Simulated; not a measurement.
This input was run:

```yaml
crystal:
  lattice:
    - [0.0, 3.41, 3.41]
    - [3.41, 0.0, 3.41]
    - [3.41, 3.41, 0.0]
  atoms:
    - { symbol: Ba, position: [0.0, 0.0, 0.0] }
    - { symbol: Te, position: [0.5, 0.5, 0.5] }
kpoints:
  mp_grid: { grid: [7, 7, 7] }
  band_path:
    path:
      - [0.0, 0.0, 0.0]
      - [0.5, 0.0, 0.5]
      - [0.5, 0.25, 0.75]
      - [0.375, 0.375, 0.75]
      - [0.0, 0.0, 0.0]
      - [0.5, 0.5, 0.5]
      - [0.625, 0.25, 0.625]
      - [0.5, 0.25, 0.75]
    npoints: 12
scf:
  occupations: { method: fermi_dirac, width: 0.05 }
hamiltonian:
  xc: r2scan
  pseudopotentials: { kind: all_electron, lapw: { basis_error: 0.001 } }
output:
  forces: true
  stress: true
  eigenvalues: true
```

System: rocksalt BaTe, space group Fm-3m (No. 225), 2 atoms in the primitive cell.

Computed with an electronic-structure code: r2SCAN, all-electron LAPW, no spin polarisation, no spin-orbit coupling, 7×7×7 k mesh, Fermi-Dirac smearing of 0.05 eV.

Predict the main features of the band structure and density of states. The path is Γ–X–W–K–Γ–L–U–W.

The bands leave a gap. The gap along this path is 1.78 eV and indirect, from the valence-band top at Γ to the conduction-band bottom at X; the smallest direct gap is 2.12 eV, at X. Three bands meet at the valence-band top at Γ: it is triply degenerate (spin aside). The direct gaps are 2.12 eV at X, 3.74 eV at U and 3.74 eV at K. Within the window shown, the tallest peak of the filled states lies 0.9 eV under the valence-band top, at about 4.9 states per eV and cell.

Spin-orbit coupling is left out, which matters for Ba and Te. LDA, GGA and most meta-GGA functionals understate gaps. The cell is at 4 GPa in this functional.

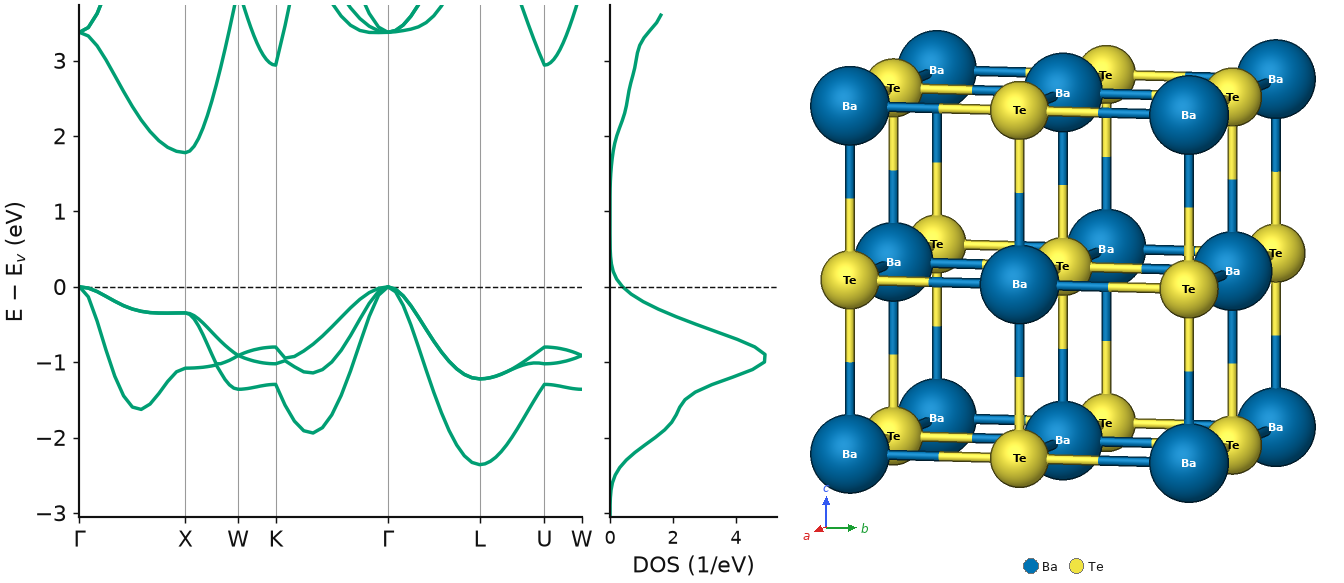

Band structure and density of states, beside the structure. Energies are counted from the top of the valence band. The path runs straight from each named point to the next. The DOS curve is built from the levels of the k mesh with Gaussians 0.55 eV wide, which also blur the band edges; ripples of that width can come from the mesh.

Cost: the r2SCAN band structure behind this (2 atoms in its input) took 24 s on one thread of Arm Neoverse N1. Launch command: `dft run input.yaml --threads 1 --pin off --max-ram 3072MiB --backend cpu --events-out ev --progress --plain --runs-dir out`. The host was shared, so the time is rough. The program was a development build.
